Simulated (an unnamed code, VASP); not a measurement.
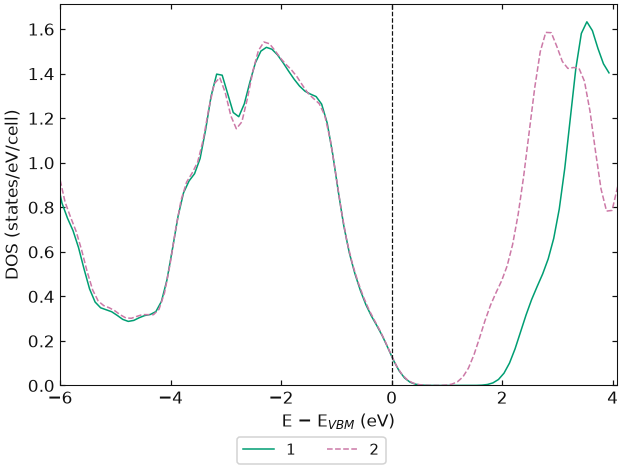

Total densities of states of zincblende GaP, space group F-43m, 2 atoms in the primitive cell (cubic a = 5.451 Å), by two methods on the same cell. The DOS curves are built from the levels of the k mesh with Gaussians 0.55 eV wide, which also blur the band edges; ripples of that width can come from the mesh. Each is counted from its own valence-band top.

**Which curve is which? The methods: PBE (unnamed code), LAK (VASP).**

1 is LAK (VASP); 2 is PBE (unnamed code). LAK (VASP) gives a gap of 2.24 eV and PBE (unnamed code) gives a gap of 1.59 eV.

Settings. LAK (VASP): VASP PAW PBE potentials, release 64 (Ga_d, P), no spin polarisation, no spin-orbit coupling, 8×8×8 k mesh, 520 eV cutoff, Fermi-Dirac smearing of 0.05 eV (VASP). PBE (unnamed code): unnamed-code PAW, no spin polarisation, no spin-orbit coupling, 8×8×8 k mesh, 420 eV cutoff, Fermi-Dirac smearing of 0.05 eV (unnamed code).

Gaps are the smallest over all k points computed. The two runs differ in program as well. The cell is at 3 GPa in PBE (unnamed code) and 4 GPa in LAK (VASP). Measured GaP has its conduction bottom near X; the order of its valleys hangs on the functional and the volume. PBE (unnamed code): the k mesh misses the band edges, so the gap on the mesh is wider than the one along the path. LDA, GGA and most meta-GGA functionals understate gaps. LAK (VASP): the PAW data sets were made with another functional.

How long it took:

- unnamed code: 11 s of wall time on 2 threads of an Intel Xeon at 2.5 GHz (Skylake/Cascade Lake), started by `dft run input.yaml --threads 2 --pin off --max-ram 5632MiB --backend cpu --events-out ev --progress --plain --runs-dir out`.

Each time is that of a single run on a shared host, so it is rough. A time includes anything else that the run computed. The unnamed code was a development build.
